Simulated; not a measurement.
A periodic structure is given below.

```cif
data_structure
_symmetry_space_group_name_H-M 'P 1'
_symmetry_Int_Tables_number 1
_cell_length_a 4.9632
_cell_length_b 4.9632
_cell_length_c 4.9632
_cell_angle_alpha 90.000
_cell_angle_beta 90.000
_cell_angle_gamma 90.000
_cell_volume 122.26
loop_
_atom_site_label
_atom_site_type_symbol
_atom_site_fract_x
_atom_site_fract_y
_atom_site_fract_z
_atom_site_occupancy
Zn1 Zn 0.00000 0.00000 0.00000 1
S1 S 0.25000 0.25000 0.25000 1
Zn2 Zn 0.00000 0.50000 0.50000 1
S2 S 0.25000 0.75000 0.75000 1
Zn3 Zn 0.50000 0.00000 0.50000 1
S3 S 0.75000 0.25000 0.75000 1
Zn4 Zn 0.50000 0.50000 0.00000 1
S4 S 0.75000 0.75000 0.25000 1
```

**Give a crystallographic description of this input.**

Its composition is ZnS. Space group: F-43m (No. 216). Lattice: face-centred cubic. This arrangement goes by the name zinc blende (sphalerite type). One cell contains 4 Zn, 4 S, 8 atoms in all. Zn sits among four S in a tetrahedral arrangement at 2.15 Å. Around each S lie four Zn in a tetrahedral arrangement at 2.15 Å. The bonds build a three-dimensional framework.

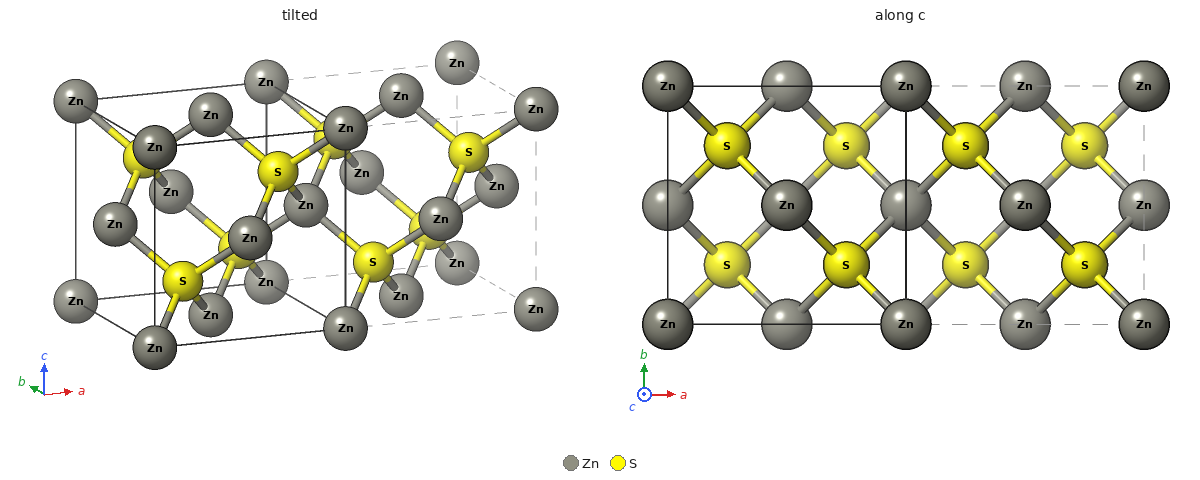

The figure gives a ball-and-stick picture of the atoms, viewed slightly off an axis and along the c axis. A 2×1×1 array of cells is drawn; the conventional unit cell has the solid edges. Colours: zinc grey, sulfur yellow.

The initial geometry was a structure as deposited in the Crystallography Open Database. The cell was then strained or its atoms displaced on purpose. It was the input of a calculation with the program.

The PBEsol phonon run behind this took 39 s on one thread of Intel Xeon Platinum 8488C (Sapphire Rapids), with a peak memory of 0.64 GiB. Launch command: `dft run input.yaml --threads 1 --pin off --max-ram 3072MiB --backend cpu --events-out ev --progress --plain --runs-dir out`. The host was shared with other jobs. The program was a development build.
